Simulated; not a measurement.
## A series of single points on YSe

System: YSe (2 atoms in the cell).
Method: DFT PBE, scalar-relativistic, plane waves, PAW, no spin polarisation.

The 9 runs differ only in the geometry, by an even scaling of the cell at fixed fractional positions. The structure derives from an entry of the Crystallography Open Database.

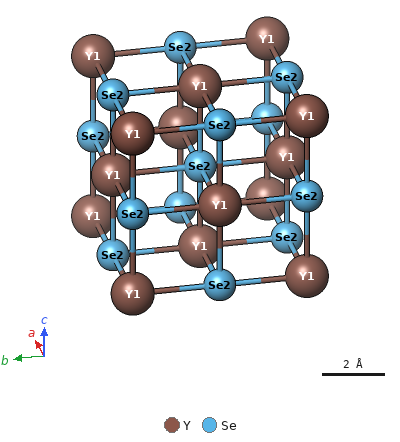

Figure 1. The structure of run 5 (ball-and-stick view of the cell 4 times as large as that of the calculation, set on its symmetry axes, seen at an oblique angle; atoms are numbered from 1 in the order of the input).

**Input of run 5**
```yaml
crystal:
  lattice:
    - [0.0, 2.89032375, 2.89032375]
    - [2.89032375, 0.0, 2.89032375]
    - [2.89032375, 2.89032375, 0.0]
  atoms:
    - { symbol: "Y", position: [0.0, 0.0, 0.0] }
    - { symbol: Se, position: [0.5, 0.5, 0.5] }
basis:
  ecutwfc: 420
kpoints:
  mp_grid: { grid: [12, 12, 12] }
hamiltonian:
  xc: pbe
scf:
  occupations: { method: gaussian, width: 0.1 }
output:
  forces: true
  stress: true
  eigenvalues: true
```

Run 3 differs from it as follows:
```diff
-    - [0.0, 2.89032375, 2.89032375]
-    - [2.89032375, 0.0, 2.89032375]
-    - [2.89032375, 2.89032375, 0.0]
+    - [0.0, 2.87295875, 2.87295875]
+    - [2.87295875, 0.0, 2.87295875]
+    - [2.87295875, 2.87295875, 0.0]
```

**Results, with one run withheld**

| run | volume per atom (Å³) | free energy per atom, from the lowest run given (meV) | pressure (GPa) |
| --- | --- | --- | --- |
| 1 | 21.705 | 64.30 | 9.84 |
| 2 | 22.351 | 31.43 | 6.54 |
| 3 | 23.713 | ? | ? |
| 4 | 23.722 | 0.61 | 0.95 |
| 5 | 24.146 | 0.00 | −0.46 |
| 6 | 24.313 | 0.75 | −0.98 |
| 7 | 25.143 | 12.00 | −3.29 |
| 8 | 27.421 | 93.25 | −7.74 |
| 9 | 27.461 | 95.15 | −7.80 |

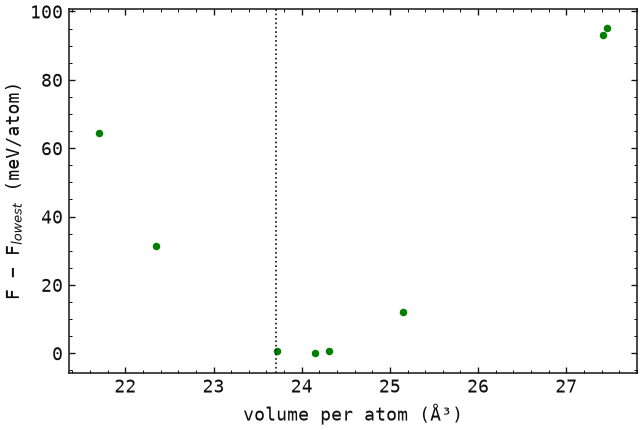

Figure 2. Free energy per atom of the runs given; the dotted line marks run 3.

Fit the runs given and predict run 3.

A cubic polynomial in V^(−2/3) (the Birch–Murnaghan form), fitted to the 8 runs given, misses them by at most 0.03 meV per atom. With x = V^(−2/3) − 0.11886 Å⁻², it reads F = 1.3897 − 2403.1 x + 9.071e+05 x² + 1.7061e+06 x³ (meV per atom). At run 3 it gives 0.67 meV per atom, and the run itself gives 0.67. The slope of the fit gives a pressure −dF/dV of 0.98 GPa there, and the run prints 0.98 GPa. The fit has its minimum at 24.002 Å³ per atom, where V d²F/dV² gives 78.3 GPa: the bulk modulus at this level, since symmetry fixes the shape and the positions.

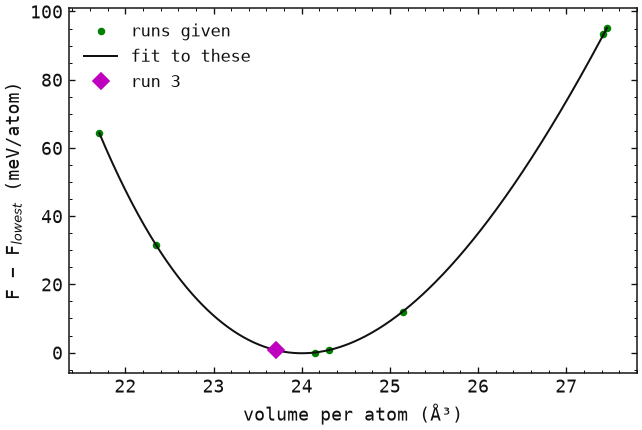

Figure 3. The fit and the withheld run.

**Output, shortened to warnings, some set-up lines, iterations and results (run 3)**
```
Basis set: ecut = 420 eV, 941 PW (Γ), exchange–correlation on 60×60×60 points (8 copies of the dense FFT grid, shifted against one another)
Symmetry: 48 space group operations
k-points: 72 of 1728
Initial density: superposition of atomic densities (neutral atoms: chi_scale 0, normalization atom), corrected by the library's trained network
[...]
SCF iter   1: F=—  HF=-9321.311776 eV  |F-HF|=—  |Δ(HF+E_count)|=         —  Δρ=5.79e-4  dr2=7.27e-5  ethr=1.77e-3  ⟨swp⟩=5.8  Hψ=5970  notcnv=0
SCF iter   2: F=—  HF=-9321.311095 eV  |F-HF|=—  |Δ(HF+E_count)|=   6.80e-4  Δρ=3.15e-4  dr2=4.52e-5  ethr=2.69e-7  ⟨swp⟩=3.6  Hψ=3387  notcnv=0
SCF iter   3: F=—  HF=-9321.311102 eV  |F-HF|=—  |Δ(HF+E_count)|=   6.94e-6  Δρ=1.42e-4  dr2=3.15e-6  ethr=1.67e-7  ⟨swp⟩=2.9  Hψ=2165  notcnv=0
SCF iter   4: F=—  HF=-9321.311110 eV  |F-HF|=—  |Δ(HF+E_count)|=   7.84e-6  Δρ=6.37e-5  dr2=8.72e-7  ethr=1.17e-8  ⟨swp⟩=2.0  Hψ=1572  notcnv=0
SCF iter   5: F=—  HF=-9321.311112 eV  |F-HF|=—  |Δ(HF+E_count)|=   1.73e-6  Δρ=1.84e-5  dr2=1.53e-7  ethr=3.23e-9  ⟨swp⟩=2.0  Hψ=1624  notcnv=0
SCF iter   6: F=-9321.311112 eV  HF=-9321.311112 eV  |F-HF|=9.68e-9  |Δ(HF+E_count)|=   3.71e-8  Δρ=5.35e-6  dr2=1.53e-8  ethr=3.70e-10  ⟨swp⟩=5.0  Hψ=4511  notcnv=0
SCF 1 converged in 6 iterations: F = -9321.311112 eV  dr2 = 1.53e-8
SCF converged after 6 iterations
Free energy (F): -9321.311112 eV
Harris-Foulkes:  -9321.311112 eV  (|F-HF|=9.68e-9)
Internal energy: -9321.308235 eV  (E = F + TS)
E sigma→0 (E₀):  -9321.309673 eV
Entropy (-TS):   -0.002877 eV (-1.438 meV/atom)
Fermi energy:    12.782120 eV
--- Per-component energies (eV) ---
  E_band       = -434.725114
  E_kinetic    = 427.531036
  E_local      = -2897.474314  (includes V_loc(G=0)·N_el)
  E_nonlocal   = -546.421479
  E_hartree    = 1357.999053
  E_xc         = -279.937989
  E_vxc        = -300.593857  (∫ρ·V_xc dr)
  E_paw        = -4736.499866  (= ΣΔE_a)
  E_vpaw       = 166.239954  (= ΣTr[D̂ρ^β])
  E_aug_tail   = -0.000571  (compensation charges beyond the density's cutoff)
  E_ewald      = -2646.504105
  E_smearing   = -0.002877  (= −TS)
  E_closure    = -0.000000  (closes the sum)
  Σ components = -9321.311112   (vs F -9321.311112, Δ=0.00e0)
--- Forces (eV/Å), atoms counted from 1 ---
  atom   1  Y     -0.00000000     0.00000000    -0.00000000
  atom   2  Se     0.00000000     0.00000000     0.00000000
  max |Σ_I F_I| component: 9.47e-30 eV/Å
--- Stress (GPa, compression-positive) ---
        0.978937       0.000000       0.000000
        0.000000       0.978937      -0.000000
       -0.000000      -0.000000       0.978937
  P = ⅓ Tr σ = 0.9789 GPa (9.789 kbar)
```

Timing: 9 timed runs behind this (PBE single point; inputs of 2 atoms) took 4.8 to 5.6 s of wall time each (median 5 s), on one thread (processor not recorded). The program was a development build.
